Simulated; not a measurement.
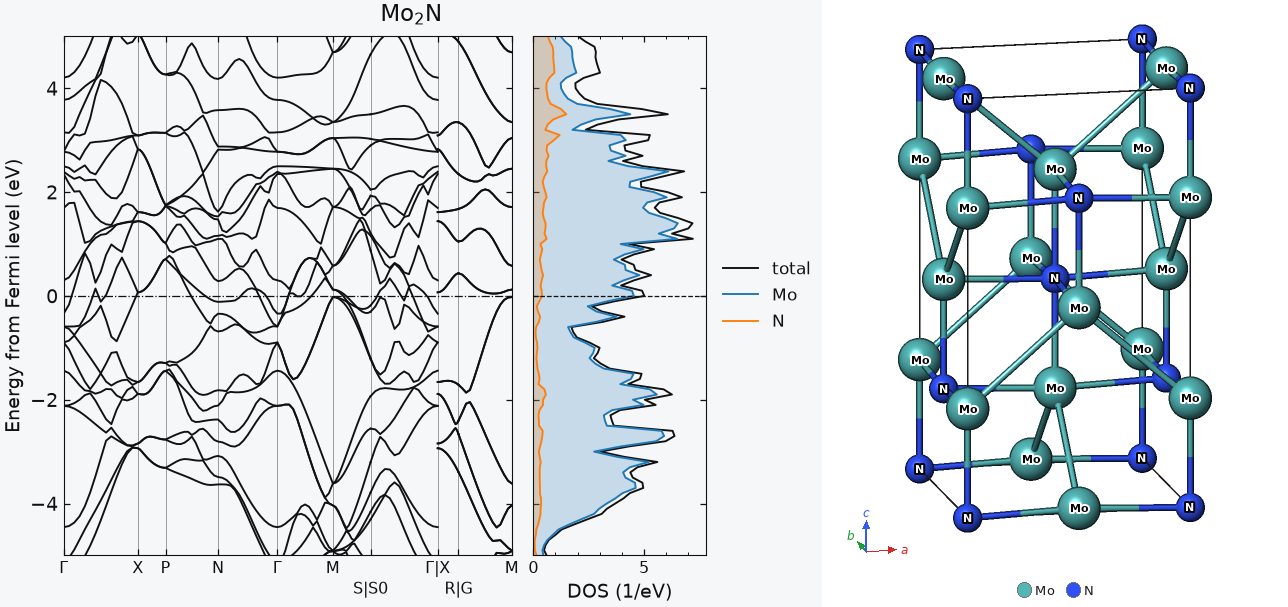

Band structure and density of states, beside the structure. Energies are counted from the Fermi level. The partial curves are projected on Löwdin-orthogonalised atomic shells.

This input was run:

```
crystal:
  lattice:
    - [-2.1267136096, 2.1267136096, 4.0147432916]
    - [2.1267136096, -2.1267136096, 4.0147432916]
    - [2.1267136096, 2.1267136096, -4.0147432916]
  atoms:
    - { symbol: Mo, position: [0.260682371, 0.260682371, 0.0] }
    - { symbol: Mo, position: [0.010682371, 0.510682371, 0.5] }
    - { symbol: Mo, position: [0.489317629, 0.989317629, 0.5] }
    - { symbol: Mo, position: [0.739317629, 0.739317629, 0.0] }
    - { symbol: "N", position: [0.0, 0.0, 0.0] }
    - { symbol: "N", position: [0.75, 0.25, 0.5] }
basis:
  ecutwfc: 420
kpoints:
  mp_grid: { grid: [12, 12, 12] }
  band_path:
    path:
      - [[0.0, 0.0, 0.0], [0.0, 0.0, 0.5], [0.25, 0.25, 0.25], [0.0, 0.5, 0.0], [0.0, 0.0, 0.0], [0.5, 0.5, -0.5], [0.32015239, 0.67984761, -0.32015239]]
      - [[-0.32015239, 0.32015239, 0.32015239], [0.0, 0.0, 0.0]]
      - [[0.0, 0.0, 0.5], [-0.14030478, 0.14030478, 0.5]]
      - [[0.5, 0.5, -0.14030478], [0.5, 0.5, -0.5]]
    npoints: 14
hamiltonian:
  xc: pbe
scf:
  occupations: { method: gaussian, width: 0.1 }
  n_extra_bands: 15
output:
  forces: true
  stress: true
  eigenvalues: true
  populations: true
  dos: { projected: true, de: 0.02, nscf_kmesh: { grid: [15, 15, 15] } }
  bader: true
  write_density: true
  write_potential: true
  elf: true
  volumetric_format: npy
```

Run as:
```bash
dft run input.yaml --threads 1 --pin off --max-ram 2560MiB --backend cpu --events-out ev --progress --plain --runs-dir out
```

Q: Is there a gap at the Fermi level?

A: A metal: bands cross the Fermi level along this path.

Q: Which levels at Γ lie nearest to the Fermi level?

A: At Γ the nearest levels lie 0.34 eV below and 0.30 eV above the Fermi level.

Run time: the PBE single point behind this (6 atoms in its input) took 3 min of wall time on one thread of Intel Xeon Platinum 8488C (Sapphire Rapids), with a peak memory of 0.89 GiB. The host was shared, so the time is rough. The program was a development build.
